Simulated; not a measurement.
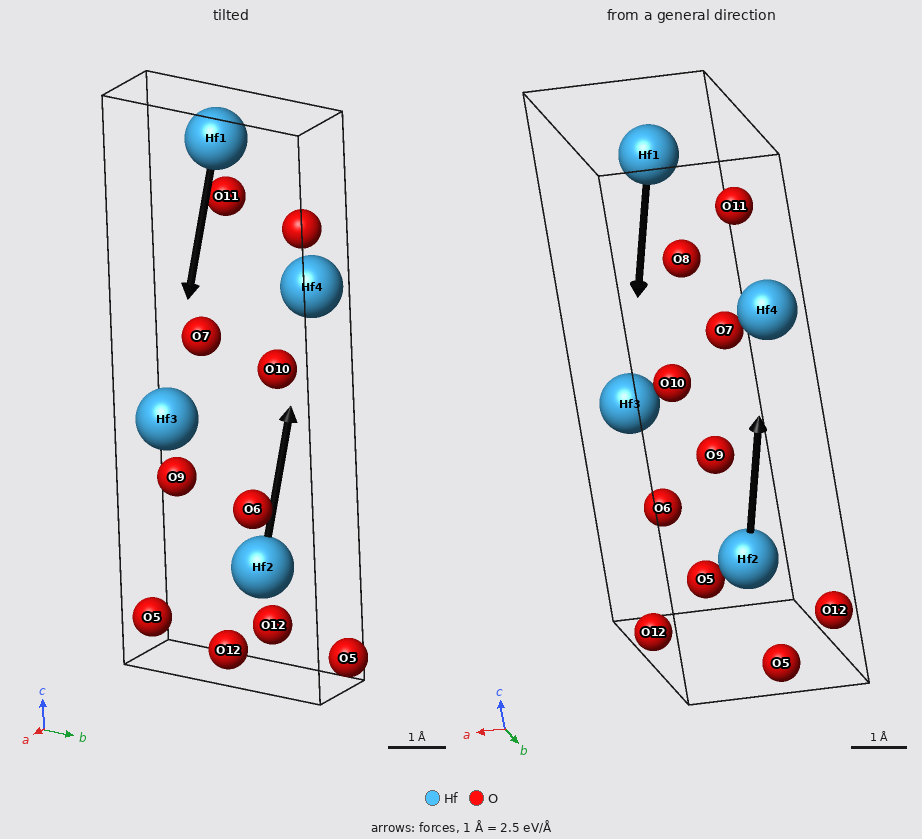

The figure gives a spheres-only picture of the atoms, viewed slightly off an axis and from a general direction. The wireframe shows the simulation cell. The arrows are the computed forces on the atoms.

System: HfO$_{2}$. All computed values are from the program, DFT r2SCAN, scalar-relativistic, plane waves, PAW. Settings: plane-wave cutoff 500 eV, k-point mesh 6×6×3, Gaussian smearing of 0.05 eV, no spin polarisation.

### Are the forces small enough to call this converged?

No. The atoms still feel forces of up to about 6.1 eV/Å, far above a usual threshold of 0.01 to 0.03 eV/Å.

### On which atom is the force largest?

Hf1 and Hf2, about 6.1 eV/Å.

Origin of the cell: a structure as deposited in the Crystallography Open Database. The cell was then strained or its atoms displaced on purpose. A calculation with the program used it as input.

Cost: the r2SCAN single point behind this (12 atoms in its input) needed 19 s of wall time on 2 threads of Intel Xeon 6975P-C (Granite Rapids), with a peak memory of 0.94 GiB. The host was shared with other jobs. The program was a development build.
